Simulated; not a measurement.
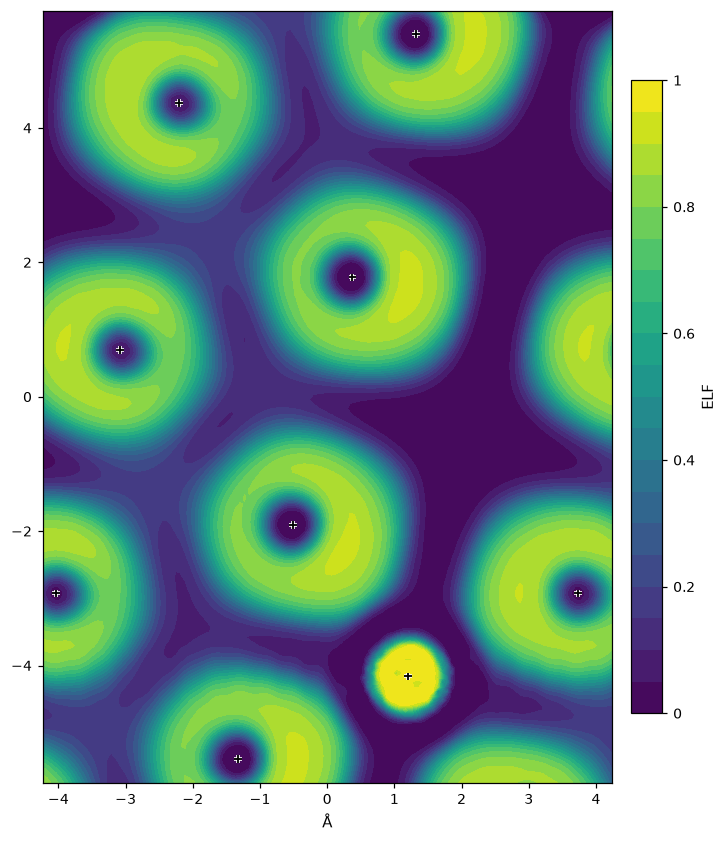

The ELF on a plane through atoms (crosses mark nuclei in the plane).

These are results of an electronic-structure code, DFT PBE, scalar-relativistic, plane waves, PAW, not measurements.

Candidates:
A. GaP, a = 3.85 Å, b = 3.85 Å, c = 5.45 Å, α = 90.00°, β = 90.00°, γ = 90.00°. Space group Imm2; computed pressure about 3 GPa in this cell.
B. LiSn$_{6}$S$_{12}$ (cell with a defect), a = 7.41 Å, b = 7.77 Å, c = 9.37 Å, α = 110.98°, β = 90.00°, γ = 103.79°. The program warned that a starting moment wasn't kept; spin-polarised, but the moments vanished.

### Which candidate gave the map?

Candidate B: LiSn$_{6}$S$_{12}$ on the (101̄) plane of the calculation cell, which holds S and Li. Li–S (2.82 Å): the ELF peaks at about 0.90 in the valence shell of S, 0.8 Å from its nucleus, and is about 0.75 at the midpoint.

Wall-clock times: PBE single point (4 atoms), 3.2 s on 2 threads of AMD EPYC 9R45 (Zen 5); PBE relaxation (19 atoms), 94 s on 4 threads of Intel Xeon 6975P-C (Granite Rapids). This isn't a like-for-like benchmark. The hosts were shared with other jobs. The program was a development build.
